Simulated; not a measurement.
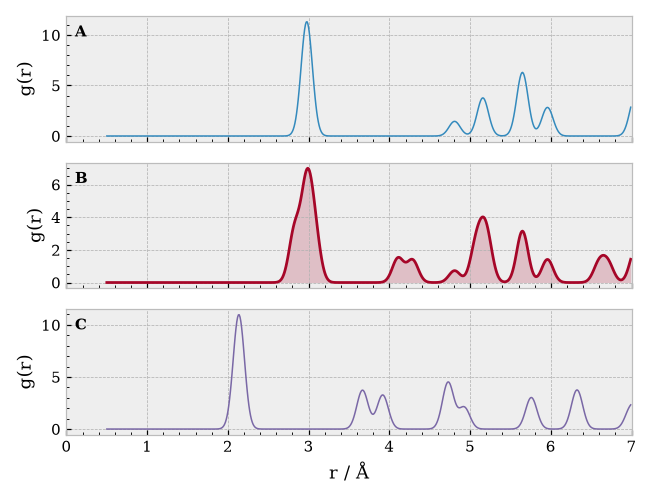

Calculated partial radial distribution functions of Ti2O, each distance broadened by a Gaussian of σ = 0.07 Å. It is based on coordinates from a relaxation with the program, DFT PBE, scalar-relativistic, plane waves, PAW.

```cif
data_structure
_symmetry_space_group_name_H-M 'P-3m1'
_symmetry_Int_Tables_number 164
_cell_length_a 2.9786
_cell_length_b 2.9786
_cell_length_c 4.8058
_cell_angle_alpha 90.000
_cell_angle_beta 90.000
_cell_angle_gamma 120.000
_cell_volume 36.93
loop_
_atom_site_label
_atom_site_type_symbol
_atom_site_symmetry_multiplicity
_atom_site_Wyckoff_symbol
_atom_site_fract_x
_atom_site_fract_y
_atom_site_fract_z
_atom_site_occupancy
Ti1 Ti 2 d 0.33333 0.66667 0.73378 1
O1 O 1 a 0.00000 0.00000 0.00000 1
```

Which pair of elements belongs to which panel?

panel A is O–O (first distance 2.98 Å); panel B is Ti–Ti (first distance 2.83 Å); panel C is Ti–O (first distance 2.14 Å).

Tabulate the first and second shells, merging distances less than 0.12 Å apart and averaging over sites.

```tsv
pair	first shell (Å)	neighbours in it	second shell (Å)	neighbours in the second
O–O	2.98	6 O per O	4.81	2
Ti–Ti	2.83	3 Ti per Ti	2.98–3.08	9
Ti–O	2.14	3 O per Ti	3.67	3
```

The PBE cell relaxation behind this (3 atoms in its input) took 83 s on one thread of AMD EPYC 7R43 (Zen 3), with a peak memory of 0.56 GiB. Command: `dft run input.yaml --threads 1 --pin off --max-ram 2048MiB --backend cpu --events-out ev --progress --plain --runs-dir out`. The host was shared with other jobs. The program was a development build.
